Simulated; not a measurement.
Molecular dynamics of Li2MnO3 (part 3 of 3)

The same run, continued: Li2MnO3 (P1, 24 atoms in the cell); DFT PBE-D3(BJ), scalar-relativistic, plane waves, PAW, spin-polarised; cutoff 420 eV, 2×2×2 k-mesh, Fermi–Dirac smearing of 0.05 eV, collinear spins. The structure derives from an entry of the Crystallography Open Database. One setting was made poor on purpose. It belongs to a series of runs on one base structure; here: dynamics from the last frame of the run before.

Geometry of the input (Å; fractional positions):
```
0.8007  4.3087  4.7901
0.8007  -4.3087  4.7901
4.9864  0.0000  0.0000
Li 0.0029  -0.0339  0.4956
Li 0.2767  0.1982  0.6805
Li 0.4682  0.0928  0.1326
Li 0.0704  0.3925  0.2823
Mn 0.6805  0.3213  0.4848
Mn 0.3495  0.6450  0.5160
O  0.1021  0.1005  0.1433
O  0.3929  0.3650  0.3715
O  0.9524  0.2717  0.6451
O  0.2699  0.5237  0.8660
O  0.5614  0.1907  0.8273
O  0.2443  0.9193  0.6699
Li 0.5261  0.4846  -0.0400
Li 0.7580  0.7462  0.2517
Li 0.9369  0.5093  0.7216
Li 0.6579  0.9176  0.7072
Mn 0.1862  0.8000  0.0042
Mn 0.8729  0.1580  -0.0139
O  0.6223  0.6058  0.6152
O  0.8830  0.8810  0.9311
O  0.4260  0.7661  0.1943
O  0.7402  0.0629  0.3375
O  0.0744  0.6486  0.3387
O  0.8091  0.4113  0.1389
```

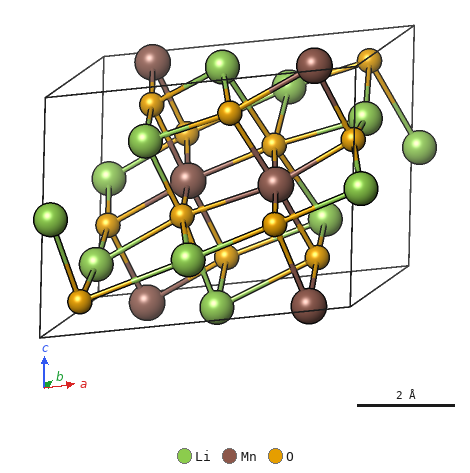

The geometry at step 81 of the log (ball-and-stick view of the cell of the calculation, seen slightly off an axis).

### Trajectory as extended XYZ, continued
```
24
Lattice="0.8007 4.3087 4.7901 0.8007 -4.3087 4.7901 4.9864 0.0000 0.0000" Properties=species:S:1:pos:R:3:forces:R:3 step=16 time_fs=16.0 energy=-24064.22591 temperature=1090.7
Li    2.4424    0.1637   -0.1150    0.1348   0.0037   0.2444
Li    3.8488    0.3091    2.3152    0.4281  -0.0606  -0.1700
Li    1.3390    1.5656    2.5352    0.0798  -0.0583  -0.1883
Li    1.6797   -1.2222    2.2320   -0.0640  -0.0506   0.3262
Mn    3.2193    1.5445    4.7712    0.2373   0.4904   1.0483
Mn    3.3602   -1.2833    4.7263   -1.0154  -0.5755   0.9942
O     0.8125    0.1463    1.0364   -0.9345   0.0329  -0.1543
O     2.5231    0.1679    3.7380   -0.0814  -0.3354  -0.2148
O     4.1152    2.9672    5.8267    0.5209  -0.1936   0.2388
O     4.9447   -1.2735    3.7600    0.0460  -0.4171  -0.7252
O     4.6863    1.6558    3.7089    1.6669   0.3849  -0.1525
O     4.1999   -2.7562    5.6322    0.0905   1.0334   0.5215
Li    0.7561    0.2310    4.8344   -0.0403  -0.3129   0.0249
Li    2.4523    0.0897    7.1628   -0.1931   0.0751  -0.1315
Li    4.8891    1.6217    7.1863    0.0738  -0.0513  -0.1751
Li    4.7871   -1.1381    7.4440    0.1483  -0.1468  -0.5933
Mn    0.8460   -2.6562    4.6891    0.0966  -0.7978   0.6523
Mn    0.7811    3.0644    4.8889   -0.2493  -0.3108  -0.8819
O     4.0011    0.1107    5.9095   -0.2632  -0.0162  -0.3652
O     5.9604    0.0881    8.4505   -0.2885   0.4482   0.1376
O     1.7624   -1.4881    5.8455   -0.0959   0.2855  -0.4056
O     2.3728    2.8737    3.7636   -0.5892   0.1421  -0.2920
O     2.3841   -2.5461    3.5737    0.5636  -0.0184   0.3996
O     1.6355    1.6476    5.8879   -0.2721   0.4494  -0.1384
24
Lattice="0.8007 4.3087 4.7901 0.8007 -4.3087 4.7901 4.9864 0.0000 0.0000" Properties=species:S:1:pos:R:3:forces:R:3 step=32 time_fs=32.0 energy=-24063.19249 temperature=797.1
Li    2.4807    0.1656   -0.0041    0.1689  -0.1413  -0.0098
Li    4.0687    0.2493    2.3200    0.0033  -0.1327  -0.0309
Li    1.6754    1.5057    2.2797   -0.1348   0.5250   0.1421
Li    1.5328   -1.0330    2.3316    0.1662  -0.5824  -0.0101
Mn    3.2332    1.5672    4.7819    0.7461   1.3541   1.6521
Mn    3.3198   -1.3110    4.7173    0.4416   0.9606   1.4455
O     0.6290    0.3020    1.1060    0.5497  -1.8382  -0.2027
O     2.5779    0.1710    3.8051   -0.6985  -0.5919  -2.0331
O     4.0698    2.9989    5.8061    0.4696   0.0687   0.1179
O     4.9308   -1.5252    3.6139   -0.1811   1.9089   0.0870
O     4.8305    1.7695    3.8225    0.2291  -0.8011  -0.9124
O     4.1281   -2.4674    5.7927    0.8393  -1.6633   0.7726
Li    0.9126    0.2074    4.8390   -0.6837  -0.2768   0.0846
Li    2.3891    0.1532    7.0772   -0.0710  -0.2023   0.1721
Li    5.0626    1.3284    7.4404   -0.9599   0.9699  -1.6207
Li    4.8320   -1.2104    7.1435    0.1798  -0.0941   0.0405
Mn    0.8932   -2.6971    4.6744   -1.1185   0.2782   1.7640
Mn    0.7973    3.0308    4.7940   -1.3593   0.0099   0.3260
O     3.9090    0.1623    5.8963    0.3319  -0.0463  -0.4214
O     5.8226    0.2198    8.4775    1.4962  -1.7714   0.8459
O     1.5476   -1.4712    5.9553    1.2296   0.7940  -1.6421
O     2.3572    2.8375    3.6338   -0.5433   0.4298   0.9479
O     2.5695   -2.6541    3.7538   -1.7759  -0.3026  -0.7010
O     1.5700    1.6337    5.9131    0.6747   1.1452  -0.8141
24
Lattice="0.8007 4.3087 4.7901 0.8007 -4.3087 4.7901 4.9864 0.0000 0.0000" Properties=species:S:1:pos:R:3:forces:R:3 step=49 time_fs=49.0 energy=-24062.63746 temperature=673.5
Li    2.5720    0.1280    0.1036   -0.2739   0.1542  -0.4005
Li    4.2628    0.1336    2.3612   -0.9962  -0.0312   0.8301
Li    1.9387    1.5901    2.1063   -1.3906  -0.2105   1.4580
Li    1.4424   -1.0274    2.4382    0.3519  -0.3112  -0.2921
Mn    3.2725    1.6521    4.8559   -0.7630   0.3051  -1.9904
Mn    3.2871   -1.3039    4.7657    0.0625   0.7615  -1.1673
O     0.5308    0.2217    1.1335    1.7324  -0.1253  -0.5267
O     2.5532    0.0857    3.6163    0.5853   0.1253   0.8679
O     4.0937    3.0174    5.8070    0.0126  -0.9301   0.1906
O     4.8866   -1.5353    3.4953   -0.3062   0.4656   2.0502
O     4.9958    1.7360    3.7798   -2.2874  -1.3927  -0.6961
O     4.1563   -2.4023    6.0082    0.4156  -1.5607  -2.6152
Li    0.8587    0.1060    4.8425   -0.2095   0.6118  -0.7106
Li    2.2996    0.1546    7.0506    0.3056  -0.1158   0.3594
Li    4.9612    1.3035    7.2222   -0.2692   0.6521  -0.0159
Li    4.9848   -1.2553    6.9098    0.4410   0.6515   1.5174
Mn    0.8903   -2.7361    4.7346   -1.6323   0.0993   0.4913
Mn    0.7654    3.0056    4.7094    0.5158   0.6515   1.2881
O     3.8670    0.2022    5.8271    0.8624  -0.3477   0.5596
O     5.8639    0.1511    8.5877   -0.2239   0.4632  -1.5500
O     1.5259   -1.3347    5.8223    1.8322  -0.0146  -0.5102
O     2.2727    2.8677    3.6342    1.0621   0.2893   0.6956
O     2.5263   -2.7946    3.8640   -0.7105   0.6669  -0.3313
O     1.6079    1.7673    5.8346    0.8831  -0.8577   0.4980
24
Lattice="0.8007 4.3087 4.7901 0.8007 -4.3087 4.7901 4.9864 0.0000 0.0000" Properties=species:S:1:pos:R:3:forces:R:3 step=65 time_fs=65.0 energy=-24063.09123 temperature=937.4
Li    2.5757    0.1396    0.0904   -0.3639   0.3026  -0.0843
Li    4.1715    0.0193    2.6085    0.1751   0.3758  -0.7832
Li    1.8350    1.6365    2.3455    0.1194  -0.4655   0.0357
Li    1.4631   -1.1496    2.4560    0.0595  -0.1618  -0.0424
Mn    3.2842    1.7394    4.8502   -0.5906  -2.8303  -2.3786
Mn    3.2670   -1.2623    4.7693    1.4420  -0.4214  -1.6786
O     0.6611    0.0872    1.0963   -0.3749   0.3268  -0.2108
O     2.5898    0.0226    3.5187   -0.4005   0.6201   1.2064
O     4.1410    2.9282    5.8379    0.6317   0.6163  -0.0423
O     4.8113   -1.4516    3.6603    0.7723  -0.5609   0.3365
O     4.8640    1.5413    3.6462    0.2339   2.1110   0.8355
O     4.2446   -2.5651    5.9107   -0.4571   0.3839  -0.2495
Li    0.7200    0.1671    4.6382    0.3450  -0.1879   0.0494
Li    2.3247    0.1249    7.1388    0.6341   0.3596  -0.0470
Li    4.7286    1.5529    6.9267    0.5319  -0.0685   1.1723
Li    5.2296   -1.1586    7.1128   -0.7220  -0.4838  -0.2468
Mn    0.8132   -2.7639    4.8233   -0.6912   0.4486  -0.2198
Mn    0.7507    2.9998    4.6839    1.1211  -0.3329   1.4447
O     3.9476    0.2032    5.8237    0.2453   0.1287   0.1323
O     5.9007    0.0999    8.5109   -0.7953   0.3556  -0.6526
O     1.7328   -1.1997    5.6291   -2.2802  -0.9544   2.5280
O     2.3296    2.9423    3.7352    0.5868   0.0022  -0.6969
O     2.3654   -2.8410    3.8938    0.9387   1.2218  -1.1246
O     1.7540    1.8011    5.8147   -1.1613  -0.7856   0.7167
24
Lattice="0.8007 4.3087 4.7901 0.8007 -4.3087 4.7901 4.9864 0.0000 0.0000" Properties=species:S:1:pos:R:3:forces:R:3 step=81 time_fs=81.0 energy=-24062.42034 temperature=831.2
Li    2.4591    0.2427    0.0236    0.0414  -0.2352  -0.1704
Li    4.1118    0.0141    2.6268    0.2991   0.3116  -1.1495
Li    1.6865    1.5382    2.6506    0.1129   0.0428  -1.0357
Li    1.5220   -1.3409    2.4524    0.0113   0.0596   0.0571
Mn    3.2726    1.7202    4.7539    0.3667  -2.2390   1.2442
Mn    3.2830   -1.2331    4.7180   -1.5290  -0.7527   2.1399
O     0.7641   -0.0004    1.0258   -1.1024   0.9297   0.3204
O     2.5712    0.0583    3.5929   -0.6173   1.1403   0.3048
O     4.2497    2.9182    5.8273   -0.5783   0.4631  -0.7328
O     4.8497   -1.4226    3.8672    0.9573   0.1673  -2.4245
O     4.7427    1.6024    3.6011    1.9217   0.9226   0.1296
O     4.2361   -2.7067    5.7755   -2.3003   0.4588   1.9549
Li    0.6868    0.1895    4.4555    0.4785  -0.3975   1.4199
Li    2.5470    0.1952    7.2261   -0.1423  -0.0128  -0.2520
Li    4.6697    1.7183    7.0477    0.6778  -1.2510   0.9463
Li    5.2593   -1.1900    7.2612   -0.7651   0.0143  -1.1377
Mn    0.7182   -2.7765    4.8975    2.9528   0.3832  -2.1627
Mn    0.7836    2.9873    4.7202    0.7447   0.9765   0.6325
O     4.0670    0.2127    5.8356   -0.9201  -0.0165  -0.8003
O     5.8433    0.1101    8.3489    0.7913   0.0476   2.0862
O     1.7072   -1.2072    5.7463   -0.5062  -1.6581   0.7683
O     2.4667    3.0199    3.7519   -1.0295  -0.6011  -0.7273
O     2.3142   -2.7010    3.7723    0.7751   1.0247  -0.3162
O     1.7744    1.7215    5.8752   -0.6402   0.2217  -1.0947
24
Lattice="0.8007 4.3087 4.7901 0.8007 -4.3087 4.7901 4.9864 0.0000 0.0000" Properties=species:S:1:pos:R:3:forces:R:3 step=98 time_fs=98.0 energy=-24062.93956 temperature=1237.6
Li    2.3456    0.2673   -0.0981    0.4715  -0.6122   0.3716
Li    4.1452    0.1253    2.2390   -0.3667  -0.0805   0.2502
Li    1.5523    1.4513    2.6178   -0.0120   0.5357  -0.8350
Li    1.5646   -1.4925    2.4168   -0.5499   1.0880  -0.9296
Mn    3.2793    1.5992    4.6803    1.3987   1.9687   0.7657
Mn    3.2590   -1.2332    4.7397   -0.0386  -0.2496   1.2106
O     0.7217    0.0683    1.0074    0.0855   1.1140   0.9591
O     2.4751    0.2454    3.7456    0.7220  -1.3488  -0.5252
O     4.2784    2.9845    5.7275   -0.9049  -0.7205   0.8519
O     4.9938   -1.3846    3.7783   -1.6359  -0.1594   0.1541
O     4.8786    1.8186    3.5973   -0.0800  -1.2747   0.4993
O     3.9646   -2.7637    5.8491    1.6631   1.3500  -0.9579
Li    0.8126    0.0917    4.7448   -0.1915   0.2695   0.4651
Li    2.7467    0.2678    7.2328   -0.8972  -0.3967  -0.1208
Li    4.8975    1.4734    7.5229    0.3811   0.3357  -1.0190
Li    5.0034   -1.2184    7.0789   -0.1672   0.0364   0.3930
Mn    0.7122   -2.7720    4.8957   -0.0491   0.4847  -0.7360
Mn    0.8517    3.0087    4.7844   -1.2460  -0.3034  -1.5287
O     4.0642    0.2135    5.7414   -0.5800  -0.6442   0.4887
O     5.8834    0.1480    8.4581    0.5234   0.7697   0.5452
O     1.5564   -1.4750    6.0139    1.0923  -0.1036  -1.8090
O     2.4797    3.0095    3.6627   -0.5262  -0.4923   0.2683
O     2.3912   -2.4105    3.5994    0.3657  -1.8346   1.4046
O     1.6906    1.6525    5.7983    0.5419   0.2682  -0.1662
24
Lattice="0.8007 4.3087 4.7901 0.8007 -4.3087 4.7901 4.9864 0.0000 0.0000" Properties=species:S:1:pos:R:3:forces:R:3 step=114 time_fs=114.0 energy=-24060.63095 temperature=667.7
Li    2.3841    0.0951   -0.1046    0.2379   0.1265   0.3793
Li    4.0294    0.2118    1.9185   -0.7300  -0.5736   1.3581
Li    1.4455    1.4999    2.3260    0.8512  -0.7862   1.4706
Li    1.4892   -1.3303    2.1669    0.4648   0.3020   0.7661
Mn    3.3463    1.5497    4.6459    0.4249   2.0801   0.3111
Mn    3.2209   -1.2527    4.8151   -0.0817  -0.5146  -2.2743
O     0.6804    0.2607    1.1204    0.5482  -2.3196  -0.1989
O     2.4586    0.2526    3.8127    0.4241  -1.4702  -1.0813
O     4.1805    2.9553    5.7324    0.2455  -0.0107   0.1331
O     4.9320   -1.3670    3.6764   -0.4557  -0.3690   1.5423
O     5.0290    1.8692    3.6636   -1.8706  -1.0133   0.0121
O     3.9002   -2.6373    5.8266    2.1980  -0.4258  -0.1866
Li    0.8939    0.0546    5.2136   -0.3914  -0.1477  -1.2119
Li    2.6565    0.2227    7.2020   -0.2911   0.1417   0.2711
Li    5.2056    1.3548    7.6457   -1.2211   1.2519  -1.6585
Li    4.6728   -1.2533    6.9660    0.4495  -0.5408   0.7612
Mn    0.7227   -2.7321    4.8522    0.4950   2.4524  -0.4533
Mn    0.8721    3.0257    4.7927   -1.2966  -0.4029  -0.6667
O     3.9813    0.1350    5.7280    0.8340   0.5041   2.0045
O     6.0060    0.2390    8.6546   -0.9887  -2.1174  -2.5041
O     1.5468   -1.7207    6.0463    0.3994   4.9087  -1.1553
O     2.4080    2.9293    3.5978    0.5201   0.5324   0.5057
O     2.4978   -2.3506    3.5852   -1.4945  -2.0992   0.2479
O     1.6777    1.6305    5.6974    0.7287   0.4913   1.6279
24
Lattice="0.8007 4.3087 4.7901 0.8007 -4.3087 4.7901 4.9864 0.0000 0.0000" Properties=species:S:1:pos:R:3:forces:R:3 step=130 time_fs=130.0 energy=-24062.56569 temperature=1602.3
Li    2.5048   -0.0471   -0.0139   -0.3046   1.0207  -0.7670
Li    3.7122    0.1315    2.0084    0.9213  -0.0551   0.7626
Li    1.5338    1.4163    2.3717   -0.4337   0.4416   0.4255
Li    1.5325   -1.0516    2.1157    0.3931  -1.1282   1.1903
Mn    3.4343    1.5802    4.6338   -2.9528  -1.2966   2.3661
Mn    3.1784   -1.2905    4.8120    0.8910   0.0735  -1.1492
O     0.6881    0.2035    1.2082   -0.6155  -0.2778  -1.5706
O     2.5186    0.0605    3.7239    0.6281   1.3600  -0.5703
O     4.1056    2.9086    5.7740    1.1462   0.1273   0.0530
O     4.7839   -1.3947    3.7738    0.7903   0.1999  -0.3957
O     4.9452    1.7599    3.7338    0.3162  -0.4067  -1.1064
O     4.1479   -2.5649    5.7725   -0.4121  -1.6420   1.0151
Li    0.8424    0.0196    5.3457   -0.6371   1.1164  -1.3110
Li    2.4439    0.2049    7.2450    0.4464   0.2007  -0.0943
Li    5.1835    1.5917    7.2481   -0.7350  -0.1103  -0.2075
Li    4.4735   -1.4180    7.1163    1.0328   0.6850   0.2285
Mn    0.7550   -2.6076    4.7772    0.9235  -1.4833  -0.2045
Mn    0.8407    3.0259    4.7714    0.4540   0.0308   0.6637
O     3.9784    0.1018    5.9612   -0.1029   0.5901  -1.1098
O     6.0140    0.1392    8.5567   -0.9852   0.7774  -0.5421
O     1.6333   -1.3966    5.9126    0.5298  -0.6076   0.1478
O     2.3912    2.8930    3.6125    0.1974  -0.3125   0.8795
O     2.4128   -2.5928    3.6543   -0.9234   0.2242   1.2063
O     1.7589    1.6788    5.7961   -0.5677   0.4724   0.0903
```

### Summary

- outcome: finished
- mean temperature over the second half: 998 K
- trajectory: 130 steps, 130 fs
- ensemble: nvt_nose_hoover
- temperature in the input: 2400.0 K
- time step: 1 fs
- space group of the start (tolerance 0.01 Å): P1 (1)
- electrons treated: 156
- potential energy (free energy of the electrons) (last step): −24062.5657 eV
- Fermi energy (last step): 8.428 eV
- net moment of the cell (last step): 12.00 μB
- integrated absolute moment (last step): 12.49 μB
- largest force (length of the vector) (last step): 4.000 eV/Å
- hardware: 2 threads of Intel Xeon (Sapphire Rapids), 16 GiB of memory available, shared host
- wall time: 20 min (CPU time 39 min)
- peak memory: 0.79 GiB

### Remarks

A deliberately poor setting: cold start. The k-point mesh may be coarse for a cell of this size, so the results may not be converged. So short a trajectory is not equilibrated. The mean temperature stays far from the 2400 K of the thermostat over the second half: the run isn't equilibrated.
